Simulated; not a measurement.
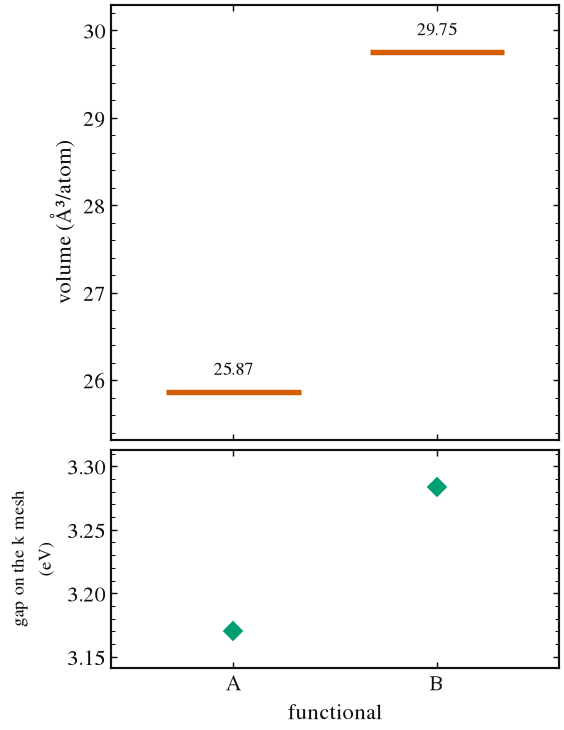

The plot gives the computed volume by functional, with the gap on the k mesh below, for TiCl₄, space group P2_1/c (No. 14). The labels are replaced by letters. In alphabetical order the cases are: LDA; PBE+D3(BJ).

Cell as given: a = 9.670 Å, b = 6.474 Å, c = 9.682 Å, α = 90.00°, β = 102.17°, γ = 90.00°; 20 atoms.

Calculation: volume and cell lengths of one structure relaxed by several density functionals; plane waves with PAW datasets, Γ-centred k mesh. All runs: no spin polarisation.

- occupations: Gaussian
- smearing width: 0.02 eV

The space group named is that of the starting cell.

**Which letter stands for which functional?**

A: LDA (25.9 Å³/atom); B: PBE+D3(BJ) (29.7 Å³/atom).

Timing: of two of the runs behind this, the shorter took 7.6 min of wall time and the longer 11 min, on 4 threads of Intel Xeon at 2.5 GHz (Skylake/Cascade Lake). Shared hosts; development build.
